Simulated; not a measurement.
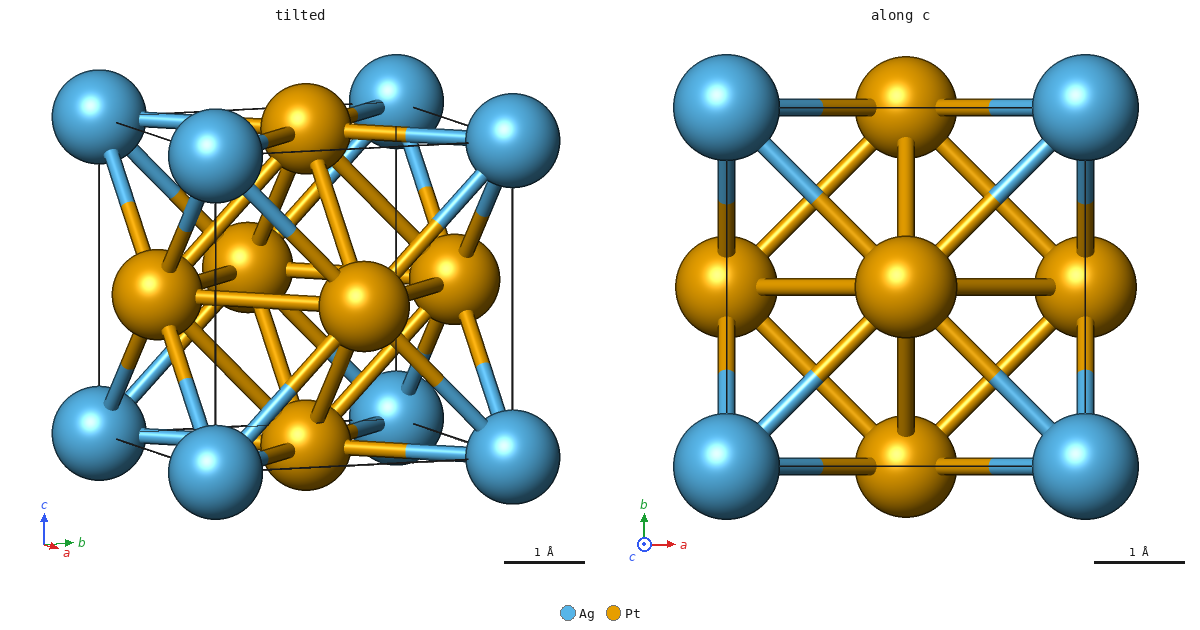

An orthographic ball-and-stick view of the structure, slightly off an axis and along the c axis. The edges of the conventional unit cell are marked. Cell: a = 4.00 Å, b = 4.00 Å, c = 4.00 Å, α = 90.00°, β = 90.00°, γ = 90.00°.

Starting structure: a structure as deposited in the Crystallography Open Database. Earlier steps of the study may have refined or changed the cell and positions. It was the input of a calculation with the program.

Caption:

Answer. Chemical formula AgPt$_{3}$. The symmetry is that of Pm-3m (No. 221), on a primitive cubic lattice. It belongs to the family called Cu₃Au (L1₂) type. With Z = 1, the cell contains 1 Ag, 3 Pt. The neighbours of Ag are twelve Pt in a cuboctahedral arrangement at about 2.8 Å. Each Pt has eight Pt and four Ag in a cuboctahedral arrangement (about 2.8 Å to Pt, 2.8 Å to Ag). The bonds build a three-dimensional framework.

All computed values are from DFT PBE, scalar-relativistic, plane waves, PAW. Settings: plane-wave cutoff 420 eV, 10×10×10 k-points, Gaussian smearing of 0.1 eV, no spin polarisation.

Is it conducting or gapped at this level?

Answer. No gap: in this calculation bands cross the Fermi level.

How charged are the atoms, by the Bader scheme?

Answer. Ag +0.31 e; Pt -0.10 e.

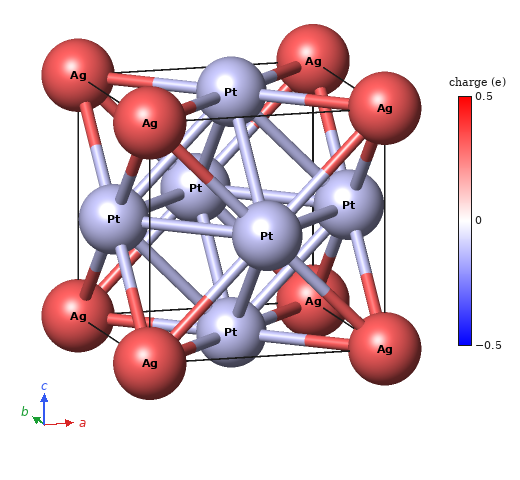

The atoms coloured by those charges. The run's cell of 4 atoms is drawn.

Can this geometry be taken as optimised?

Answer. Yes. All forces vanish to within 0.01 eV/Å. The pressure is 0.0 GPa, close to zero.

The PBE single point behind this (4 atoms in its input) took 46 s of wall time on one thread of Arm Neoverse V1, with a peak memory of 0.46 GiB. Launch command: `dft run input.yaml --threads 1 --pin off --max-ram 2560MiB --backend cpu --events-out ev --progress --plain --runs-dir out`. The host was shared, so the time is rough. The program was a development build.
